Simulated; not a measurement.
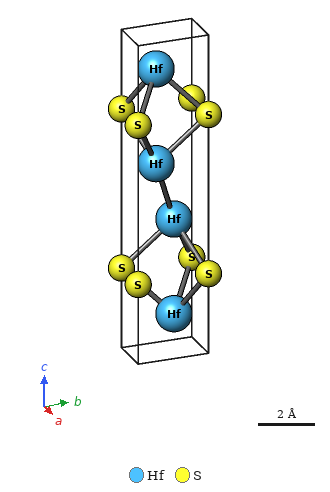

*The structure as given in the input (ball-and-stick view of the cell of the calculation, seen slightly off an axis). An atom can appear more than once, as a periodic image.*

# Phonon calculation, with input and output: Hf2S

System: Hf2S (P6₃/mmc, 6 atoms in the cell).
Method: DFT PBEsol, scalar-relativistic, plane waves, PAW, no spin polarisation.

The structure derives from a Materials Project entry. It belongs to a series of runs on one base structure; here: phonons at rest.

Input:
```yaml
crystal:
  lattice:
    - [3.3401672238, 0.0, 0.0]
    - [-1.6700836119, 2.8926696687, 0.0]
    - [0.0, 0.0, 11.7091471555]
  atoms:
    - { symbol: Hf, position: [0.6666666667, 0.3333333333, 0.8987137174] }
    - { symbol: Hf, position: [0.3333333333, 0.6666666667, 0.3987137174] }
    - { symbol: Hf, position: [0.6666666667, 0.3333333333, 0.6012862826] }
    - { symbol: Hf, position: [0.3333333333, 0.6666666667, 0.1012862826] }
    - { symbol: S, position: [0.0, 0.0, 0.75] }
    - { symbol: S, position: [0.0, 0.0, 0.25] }
basis:
  ecutwfc: 420
kpoints:
  mp_grid: { grid: [12, 12, 4] }
hamiltonian:
  xc: pbesol
scf:
  occupations: { method: fermi_dirac, width: 0.15 }
output:
  eigenvalues: true
phonons:
  method: dfpt
  eigenvectors: true
```

Launch command:
```bash
dft run input.yaml --threads 2 --pin off --max-ram 6144MiB --backend cpu --events-out ev --progress --plain --runs-dir out
```

Output:
```
band count auto-derived: 71 (N_el = 116.0; filled up to band 58; 70 by the electrons, moments and atoms)
Engine: dft, x86_64-unknown-linux-gnu
Pseudopotentials: kind: paw
Pseudopotential: Hf, paw, valence charge 26, recommended cutoff 420 eV (normal), Hf.paw
Pseudopotential: S, paw, valence charge 6, recommended cutoff 420 eV (normal), S.paw
Functional definition: PBEsol
  exchange = pbesol_x
  correlation = pbesol_c
Crystal: 6 atoms, lattice volume = 113.134 Å³
Basis set: ecut = 420 eV, 2259 PW (Γ), exchange–correlation on 48×48×160 points (8 copies of the dense FFT grid, shifted against one another)
Bands: 71, of which v1, the nominal top of the filled ones, is band 58 counted from 1 (57 counted from 0)
Symmetry: 24 space group operations
k-points: 164 of 576 (irreducible under 2 space group operations, time reversal used)
Non-local potential: Hf, projectors of the file, l = 0: 3, l = 1: 2, l = 2: 2, l = 3: 3
Non-local potential: S, projectors of the file, l = 0: 2, l = 1: 2, l = 2: 2
PAW form: soft (Blöchl's): semilocal exchange-correlation on the pseudo side does not see the compensation charge
PAW frozen core: Hf, regenerated for the run's functional, and the local potential with it (the file was generated under x = pbe(κ = 0.804, μ = 0.2195149727645171), c = pbe(β = 0.06672455060314922))
PAW frozen core: S, regenerated for the run's functional, and the local potential with it (the file was generated under x = pbe(κ = 0.804, μ = 0.2195149727645171), c = pbe(β = 0.06672455060314922))
PAW one-centre angular grid: Hf, 590 points (default); XC on 64 Gauss nodes
PAW one-centre angular grid: S, 110 points (default); XC on 64 Gauss nodes
Initial density: superposition of atomic densities (neutral atoms: chi_scale 0, normalization atom), corrected by the library's trained network
Initial wavefunctions: pseudopotential atomic-orbital guess
Functional: x = pbesol(κ = 0.804, μ = 0.12345679012345678), c = pbesol(β = 0.046)
SCF iter   1: F=—  HF=-64168.636773 eV  |F-HF|=—  |Δ(HF+E_count)|=         —  Δρ=4.80e-3  dr2=3.94e-2  ethr=1.77e-3  ⟨swp⟩=5.0  Hψ=37938  notcnv=0
preconditioner: auto → Kerker (q_TF=auto, 2.740 Å⁻¹)  [metal: Δε(μ)=0.009 eV  Ē_g=17.248 eV  σ=0.150 eV  W_gap=0.02  n_scr=52 (ndim 8)  ℏωp=36.3 eV  f_vac=0.000  D(μ)=2.59/eV (n_scr^D=6)]
SCF iter   2: F=—  HF=-64168.634512 eV  |F-HF|=—  |Δ(HF+E_count)|=   2.26e-3  Δρ=3.03e-3  dr2=1.80e-2  ethr=3.40e-5  ⟨swp⟩=1.9  Hψ=13864  notcnv=0
SCF iter   3: F=—  HF=-64168.631634 eV  |F-HF|=—  |Δ(HF+E_count)|=   2.88e-3  Δρ=6.41e-4  dr2=9.79e-4  ethr=1.55e-5  ⟨swp⟩=2.0  Hψ=17863  notcnv=0
SCF iter   4: F=—  HF=-64168.631319 eV  |F-HF|=—  |Δ(HF+E_count)|=   3.14e-4  Δρ=4.30e-4  dr2=3.65e-4  ethr=8.44e-7  ⟨swp⟩=2.0  Hψ=18171  notcnv=0
SCF iter   5: F=—  HF=-64168.631224 eV  |F-HF|=—  |Δ(HF+E_count)|=   9.49e-5  Δρ=1.62e-4  dr2=3.32e-5  ethr=3.15e-7  ⟨swp⟩=2.0  Hψ=18527  notcnv=0
SCF iter   6: F=—  HF=-64168.631228 eV  |F-HF|=—  |Δ(HF+E_count)|=   3.60e-6  Δρ=5.24e-5  dr2=5.28e-6  ethr=2.86e-8  ⟨swp⟩=2.1  Hψ=12897  notcnv=0
SCF iter   7: F=—  HF=-64168.631221 eV  |F-HF|=—  |Δ(HF+E_count)|=   7.47e-6  Δρ=1.08e-5  dr2=2.35e-7  ethr=4.56e-9  ⟨swp⟩=2.0  Hψ=18431  notcnv=0
SCF iter   8: F=—  HF=-64168.631221 eV  |F-HF|=—  |Δ(HF+E_count)|=   2.60e-8  Δρ=2.51e-6  dr2=1.32e-8  ethr=2.03e-10  ⟨swp⟩=2.0  Hψ=14344  notcnv=0
SCF iter   9: F=—  HF=-64168.631221 eV  |F-HF|=—  |Δ(HF+E_count)|=  9.02e-10  Δρ=9.19e-7  dr2=1.59e-9  ethr=1.14e-11  ⟨swp⟩=2.3  Hψ=18063  notcnv=0
SCF iter  10: F=—  HF=-64168.631221 eV  |F-HF|=—  |Δ(HF+E_count)|=  4.15e-10  Δρ=1.97e-7  dr2=6.72e-11  ethr=1.37e-12  ⟨swp⟩=2.4  Hψ=20666  notcnv=0
SCF iter  11: F=—  HF=-64168.631221 eV  |F-HF|=—  |Δ(HF+E_count)|=    0.00e0  Δρ=5.97e-8  dr2=3.82e-12  ethr=1.00e-12  ⟨swp⟩=7.5  Hψ=57887  notcnv=0
SCF iter  12: F=-64168.631221 eV  HF=-64168.631221 eV  |F-HF|=0.00e0  |Δ(HF+E_count)|=  2.18e-11  Δρ=1.71e-8  dr2=5.11e-13  ethr=1.00e-12  ⟨swp⟩=5.1  Hψ=48817  notcnv=0
SCF 1 converged in 12 iterations: F = -64168.631221 eV  dr2 = 5.11e-13
  greatest PAW one-centre occupation: 0.998 electrons in one spin orbital (limit 2), on the Hf atom at site 3 (counted from 0), in its partial waves of l = 3
```

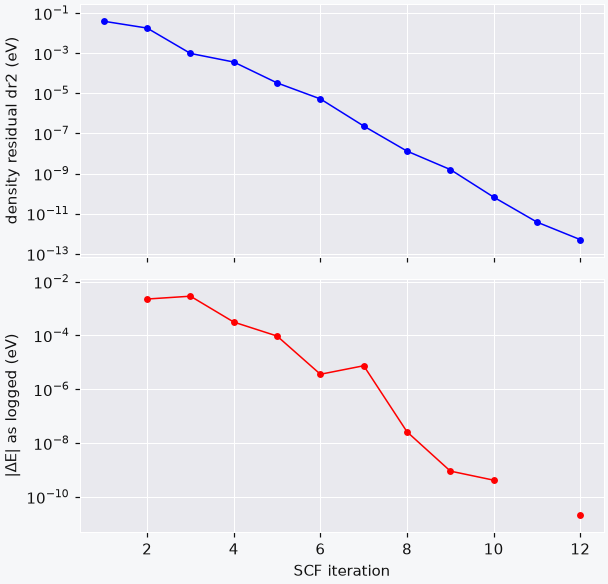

*Convergence of the self-consistent field: density residual dr2 and size of the energy change against the SCF iteration.*

The residual falls at every step.

```
DFPT response loops at Γ: preconditioner auto → Kerker (q_TF=auto, 2.740 Å⁻¹) (partly filled bands, converged f_vac=0.000); β = 1.00, the filter's whole step (`scf.mixing.beta` (0.50) is not read by the response loops under this deck's `scf.mixing.preconditioner`; to damp them name `kerker` or `kerker_dos`, under which they read `scf.mixing.beta`, and type it under 1.00, their step now; both keys bind the ground state too); Broyden in place of MSR1
SCF converged after 12 iterations
Free energy (F): -64168.631221 eV
Harris-Foulkes:  -64168.631221 eV  (|F-HF|=0.00e0)
Internal energy: -64168.427955 eV  (E = F + TS)
E sigma→0 (E₀):  -64168.529588 eV
Entropy (-TS):   -0.203265 eV (-33.878 meV/atom)
Fermi energy:    18.681524 eV
--- Per-component energies (eV) ---
  E_band       = 118.847556
  E_kinetic    = 1916.306990
  E_local      = -22008.645223  (includes V_loc(G=0)·N_el)
  E_nonlocal   = -4898.451343
  E_hartree    = 10341.620394
  E_xc         = -1386.834987
  E_vxc        = -1243.766185  (∫ρ·V_xc dr)
  E_paw        = -28396.502803  (= ΣΔE_a)
  E_vpaw       = 5670.162571  (= ΣTr[D̂ρ^β])
  E_aug_tail   = -0.000002  (compensation charges beyond the density's cutoff)
  E_ewald      = -19741.049246
  E_core_change = 5.128265  (= ΣΔE_core)
  E_smearing   = -0.203265  (= −TS)
  E_closure    = 0.000000  (closes the sum)
  Σ components = -64168.631221   (vs F -64168.631221, Δ=0.00e0)
--- Band table (eV; the first three rows and the last of 164) ---
  k-point 0: bands = ["-43.3681", "-43.3647", "-43.3213", "-43.3179", "-12.4439", "-12.3130", "-11.9823", "-11.8769", "-11.8769", "-11.8666", "-11.8666", "-11.8387", "-11.7799", "-11.7799", "-11.7694", "-11.7694", "3.2495", "3.3783", "6.6560", "6.6600", "6.6600", "6.6695", "6.6720", "6.6720", "6.6731", "6.6731", "6.6783", "6.6783", "6.6820", "6.6821", "6.6952", "6.6998", "6.7021", "6.7062", "6.7062", "6.7068", "6.7068", "6.7074", "6.7132", "6.7132", "6.7209", "6.7209", "6.7464", "6.7465", "6.7499", "6.7500", "10.7642", "11.6941", "14.1591", "15.3125", "15.3125", "15.5037", "15.5037", "15.6219", "17.1904", "18.6136", "18.6572", "19.2151", "19.2151", "19.2952", "19.2952", "19.5884", "19.5884", "20.6293", "20.6293", "21.2654", "21.6945", "21.6945", "22.0063", "22.0063", "22.0281"]
  k-point 1: bands = ["-43.3677", "-43.3652", "-43.3208", "-43.3184", "-12.4289", "-12.3384", "-11.9550", "-11.8755", "-11.8755", "-11.8683", "-11.8683", "-11.8556", "-11.7782", "-11.7782", "-11.7708", "-11.7708", "3.2679", "3.3589", "6.6572", "6.6613", "6.6613", "6.6660", "6.6695", "6.6695", "6.6740", "6.6740", "6.6775", "6.6775", "6.6830", "6.6845", "6.6931", "6.6978", "6.7047", "6.7076", "6.7076", "6.7079", "6.7081", "6.7081", "6.7131", "6.7131", "6.7194", "6.7194", "6.7464", "6.7465", "6.7500", "6.7500", "10.8711", "11.5125", "14.4073", "15.3387", "15.3387", "15.4233", "15.4738", "15.4738", "17.2850", "18.0254", "19.1484", "19.1484", "19.2348", "19.2348", "19.3552", "19.8472", "19.8472", "20.6921", "20.6921", "20.8379", "21.3501", "21.3501", "21.8015", "21.8015", "22.4571"]
  k-point 2: bands = ["-43.3665", "-43.3665", "-43.3195", "-43.3195", "-12.3883", "-12.3883", "-11.9007", "-11.9007", "-11.8720", "-11.8720", "-11.8720", "-11.8720", "-11.7744", "-11.7744", "-11.7744", "-11.7744", "3.3129", "3.3129", "6.6607", "6.6607", "6.6650", "6.6650", "6.6650", "6.6650", "6.6757", "6.6757", "6.6757", "6.6757", "6.6850", "6.6850", "6.6939", "6.6939", "6.7074", "6.7074", "6.7090", "6.7090", "6.7090", "6.7090", "6.7155", "6.7155", "6.7155", "6.7155", "6.7464", "6.7464", "6.7500", "6.7500", "11.1586", "11.1586", "14.9361", "14.9361", "15.4044", "15.4044", "15.4044", "15.4044", "17.5672", "17.5672", "19.1472", "19.1472", "19.1472", "19.1472", "20.1202", "20.1202", "20.3579", "20.3579", "20.3579", "20.3579", "21.4102", "21.4102", "21.4102", "21.4102", "23.1297"]
  k-point 163: bands = ["-43.3306", "-43.3306", "-43.3147", "-43.3147", "-12.2880", "-12.2880", "-12.2357", "-12.2357", "-12.1321", "-12.1321", "-11.9584", "-11.9584", "-11.9333", "-11.9333", "-11.8679", "-11.8679", "4.4306", "4.4306", "6.6669", "6.6669", "6.6773", "6.6773", "6.6810", "6.6810", "6.6862", "6.6862", "6.6870", "6.6870", "6.6968", "6.6968", "6.6982", "6.6982", "6.7035", "6.7035", "6.7085", "6.7085", "6.7123", "6.7123", "6.7149", "6.7149", "6.7239", "6.7239", "6.7292", "6.7292", "6.7512", "6.7512", "11.9553", "11.9553", "12.9457", "12.9457", "13.2544", "13.2544", "16.7192", "16.7192", "17.4779", "17.4779", "17.7089", "17.7089", "19.0983", "19.0983", "20.1278", "20.1278", "21.3538", "21.3538", "22.2866", "22.2866", "23.1821", "23.1821", "24.0170", "24.0170", "24.2049"]
--- Phonons (Γ-DFPT): 4 representative perturbations + reference, on 164 of 576 k-points (Σ response iterations 17) ---
  k mesh reduced under 2 symmetry operations, with k and −k counted as one. Each operation leaves every solved perturbation unchanged. A smaller set is not used because it would not reduce the number of displacements times k-points to solve
  ASR residual: 4.986e-4 → 0.000e0 eV/Å²; symmetrization residual: 5.097e-6 eV/Å²
  ASR residual per site (eV/Å²): 4.99e-4 4.99e-4 4.99e-4 4.99e-4 7.27e-5 7.27e-5
  Γ frequencies (cm⁻¹): 0.00 0.00 0.00 73.51 73.51 82.44 82.44 109.79 109.79 115.51 132.49 150.50 265.24 265.24 271.84 271.84 321.86 322.45
  non-analytic LO–TO correction: not included (Born effective charges unavailable; polar crystals: no LO–TO splitting at Γ)
```

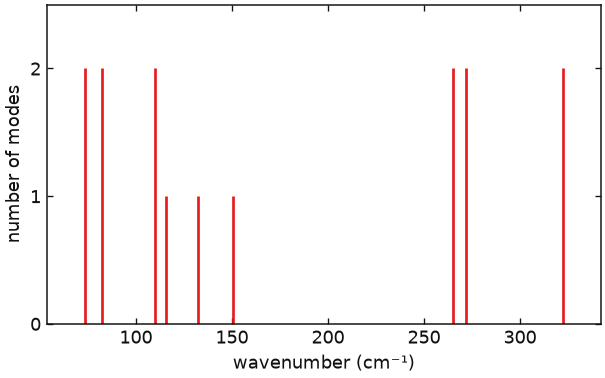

*Optical phonons at the zone centre (no LO–TO term); neighbouring modes closer than 3 cm⁻¹ are counted in one stick.*

15 modes from 74 to 322 cm⁻¹, none imaginary.

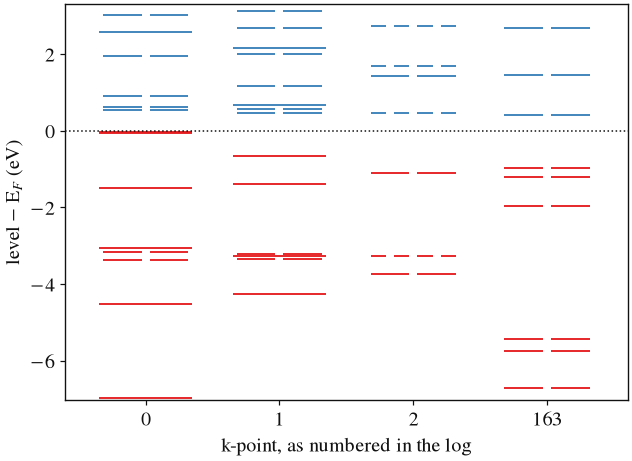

*Kohn–Sham levels near the Fermi level (dotted) at the few k-points that the log prints; levels within 0.02 eV of each other stand side by side.*

The system is metallic on the full mesh.

Key numbers:

```csv
quantity,value
outcome,converged
space group (tolerance 0.01 Å),P6₃/mmc (194)
electrons treated,116
free energy,−64168.6312 eV
Fermi energy,18.682 eV
gap on the k-point mesh,none (metallic)
hardware,"2 threads of Intel Xeon @ 2.50GHz (Skylake/Cascade Lake), 192 GiB of memory available, shared host"
wall time,10 min (CPU time 19 min)
peak memory,3.9 GiB
```

Notes:

Results are sensitive to the k-point mesh. Spin–orbit coupling is left out, which matters for Hf.
